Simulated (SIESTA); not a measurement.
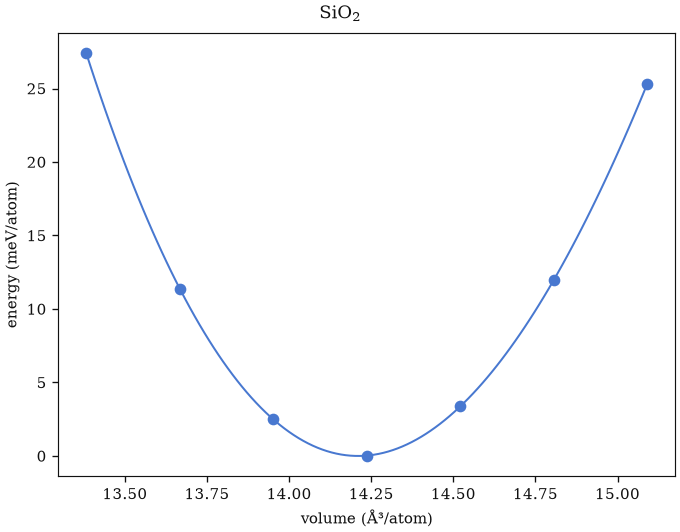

The plot gives the computed energy against volume for SiO₂, space group P4_32_12 (No. 96).

The given structure:
```cif
data_structure
_symmetry_space_group_name_H-M 'P 1'
_symmetry_Int_Tables_number 1
_cell_length_a 4.9756
_cell_length_b 4.9756
_cell_length_c 6.9009
_cell_angle_alpha 90.000
_cell_angle_beta 90.000
_cell_angle_gamma 90.000
_cell_volume 170.84
loop_
_atom_site_label
_atom_site_type_symbol
_atom_site_fract_x
_atom_site_fract_y
_atom_site_fract_z
_atom_site_occupancy
Si1 Si 0.80325 0.80325 0.50000 1
Si2 Si 0.69675 0.30325 0.25000 1
Si3 Si 0.30325 0.69675 0.75000 1
Si4 Si 0.19675 0.19675 0.00000 1
O1 O 0.76176 0.11039 0.43204 1
O2 O 0.88961 0.23824 0.06796 1
O3 O 0.11039 0.76176 0.56796 1
O4 O 0.26176 0.38961 0.81796 1
O5 O 0.23824 0.88961 0.93204 1
O6 O 0.73824 0.61039 0.31796 1
O7 O 0.38961 0.26176 0.18204 1
O8 O 0.61039 0.73824 0.68204 1
```

Calculation (SIESTA 5.4.2): DFT in numerical atomic orbitals with pseudopotentials, no spin polarisation; energies at scaled volumes of the given cell, shape and fractions fixed, counted from the fit's minimum, third-order Birch-Murnaghan fit. Level: LDA.

- k mesh: 4×4×3
- occupations: Fermi–Dirac
- smearing width: 0.05 eV
- potentials: PseudoDojo 0.4 standard, converted to PSML, two zetas on semicore shells
- program settings: basis DZP, mesh cutoff 800 Ry

This calculation gives: equilibrium volume 14.21 Å³/atom and bulk modulus 165 GPa.

Now the level changes from LDA to PBEsol. Predict the effect.

The equilibrium volume rises from 14.21 to 14.62 Å³/atom (+2.9 %) and the bulk modulus falls from 165 to 155 GPa (−6.1 %).

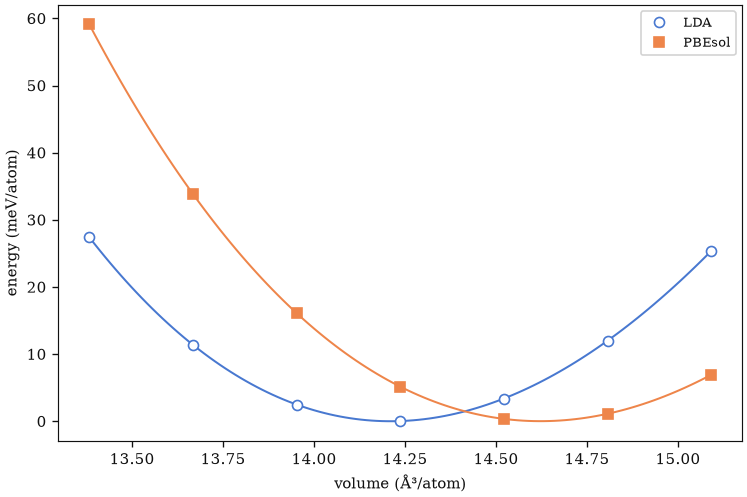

The two results together.

For both, limits of the calculation: mulliken charges of long orbitals; the atomic fractions, and in a volume scan the shape, are frozen while scaling, which makes layered, chain and framework solids too stiff.

V0 and the bulk modulus come from third-order Birch–Murnaghan fits.

Wall time of the runs with 12 atoms in the input: PBEsol single point (7 runs), 1.9 to 2.1 min each; LDA single point (7 runs), 6.5 to 8.2 min each; PBEsol equation of state, 14 min; LDA equation of state, 51 min. They ran on one thread of Arm Neoverse V2 or Intel Xeon at 2.5 GHz (Skylake/Cascade Lake). Each time covers all that its run computed. The hosts were shared with other jobs, which can slow a run.
